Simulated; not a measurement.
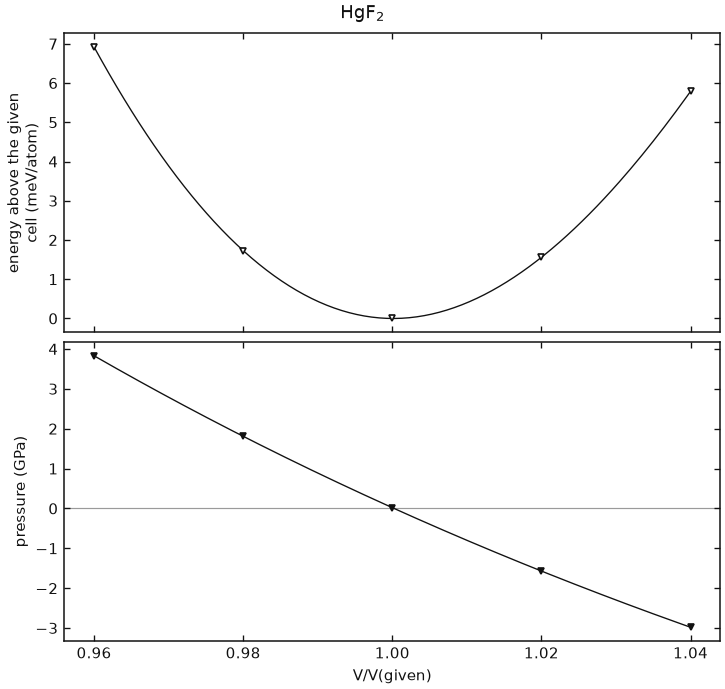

The figure shows the energy above the given cell and pressure against V/V(given) for HgF₂, space group Fm-3m (No. 225).

Cell as given: a = 3.988 Å, b = 3.988 Å, c = 3.988 Å, α = 60.00°, β = 60.00°, γ = 60.00°; 3 atoms.

Calculation: plane-wave density functional theory, PAW datasets, Gaussian smearing 0.05 eV: equation of state, the given zero-pressure cell scaled in volume with shape and atoms relaxed (as far as symmetry leaves them free). Level: revPBE with D3(BJ), no spin polarisation. The state reached is without moments.

```tsv
setting	value
exact exchange fraction	0
fraction rule	fixed
exchange screening	0 1/Å
wave cutoff	420 eV
k mesh	8×8×8
```

V(given) is 14.95 Å³/atom.

At which V/V(given) is the energy above the given cell least?

The lowest computed point is at V/V(given) 1.00 (0.00 meV/atom), and no other minimum shows among the points.

Read off the course of the pressure.

It falls from 3.83 GPa at V/V(given) 0.96 to −2.98 GPa at 1.04, and changes sign near 1.00.

What does the calculation give for the bulk modulus?

84.1 GPa.

Limits of the calculation: no spin-orbit coupling, which matters for these elements.

Run times: 5 of the runs behind this (inputs of 3 atoms) needed 0.67 to 0.69 s of wall time each (median 0.68 s), on 4 threads of Arm Neoverse V1. Launch command: `dft run input.yaml --threads 4 --pin off --max-ram 8192MiB --backend cpu --events-out ev --progress --plain --runs-dir out`. The hosts were shared, and the program was a development build.
